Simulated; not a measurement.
# Al$_{2}$O$_{3}$: what the fields show

```
CELL_PARAMETERS angstrom
-2.10523 0.01721 4.58901
-4.33002 2.84500 -0.02003
-4.33002 -2.84523 -0.04136
ATOMIC_POSITIONS crystal
Al 0.58063 0.92670 0.74338
Al 0.41937 0.07330 0.25662
Al 0.08063 0.74338 0.92670
Al 0.91937 0.25662 0.07330
O 0.34936 0.82324 0.60489
O 0.25000 0.95760 0.04240
O 0.15064 0.39511 0.17676
O 0.65064 0.17676 0.39511
O 0.75000 0.04240 0.95760
O 0.84936 0.60489 0.82324
```

Space group P-1; a structure from a database of computed crystals, not necessarily the ambient phase; changed on purpose from its base cell (strain +0.0075 x Voigt [0, 0, 0, 1, 0, 0], atoms carried along).

All numbers below come from an electronic-structure code, DFT LDA, scalar-relativistic, plane waves, PAW.

The density is the valence pseudo-density of a PAW calculation; it isn't the true density close to the nuclei.

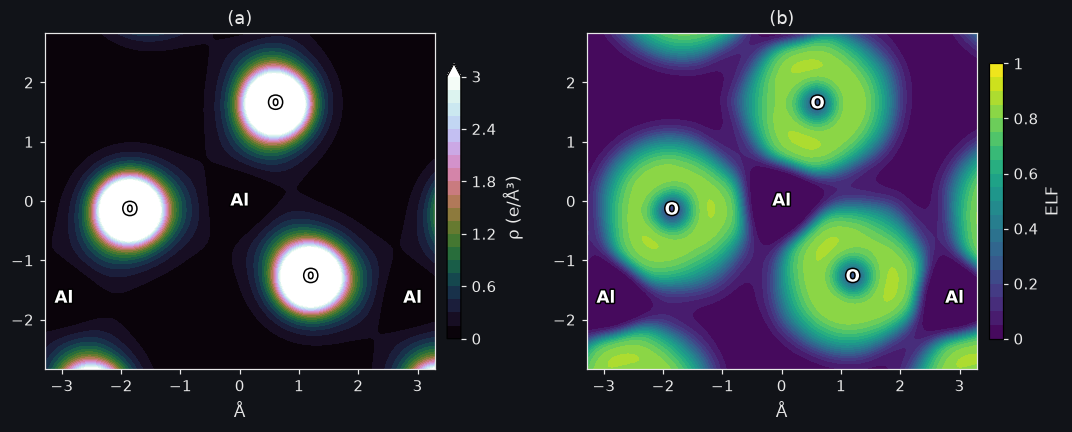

Figure 1. (a) valence electron density; (b) electron localisation function on the (111) plane of the conventional cell.

### Interpret the plot.

Atoms in the plane: Al and O. Al–O (1.75 Å): ρ at the midpoint is about 0.8 e/Å³; the ELF peaks at about 0.85 in the valence shell of O, 0.7 Å from its nucleus, and is about 0.80 at the midpoint. Al–O (1.86 Å): ρ at the midpoint is about 0.64 e/Å³; the ELF peaks at about 0.85 in the valence shell of O, 0.7 Å from its nucleus, and is about 0.80 at the midpoint. Between the atoms the lowest density in this plane is 0.008 e/Å³. The ELF also peaks beside O, away from the bonds: lone-pair regions.

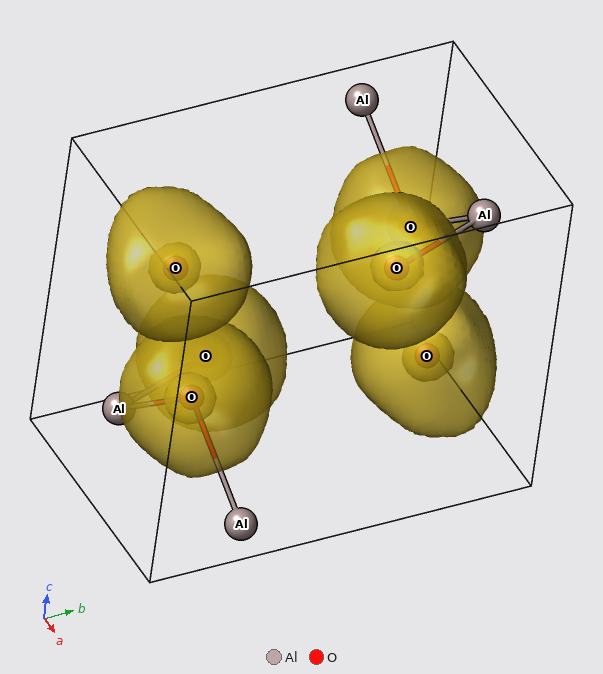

Figure 2. Isosurface of the electron localisation function at 0.65 (yellow), seen at an oblique angle. Only the valence region is drawn (cores and ρ < 0.01 e/Å³ removed). Sticks mark near contacts.

### What do the ELF domains correspond to?

At this value the surface marks out six regions on O in which the atom's valence shell and bonds are merged, counted in one cell of 10 atoms. Any copies at cell faces, edges or corners count once.


 Al–O (1.85 Å): the ELF peaks at about 0.85 in the valence shell of O, 0.7 Å from its nucleus, and is about 0.80 at the midpoint.

### Metal or insulator at this level of theory?

It is gapped, with a Kohn–Sham gap of 4.7 eV at the computed k-points (the band edges may lie off the mesh, which would make the gap smaller).

Run time: the LDA single point behind this (10 atoms in its input) took 12 s of wall time on 2 threads of virtual AMD Turin (Zen 5), with a peak memory of 0.62 GiB. Command: `dft run input.yaml --threads 2 --pin off --max-ram 5120MiB --backend cpu --events-out ev --progress --plain --runs-dir out`. The host was shared with other jobs. The program was a development build.
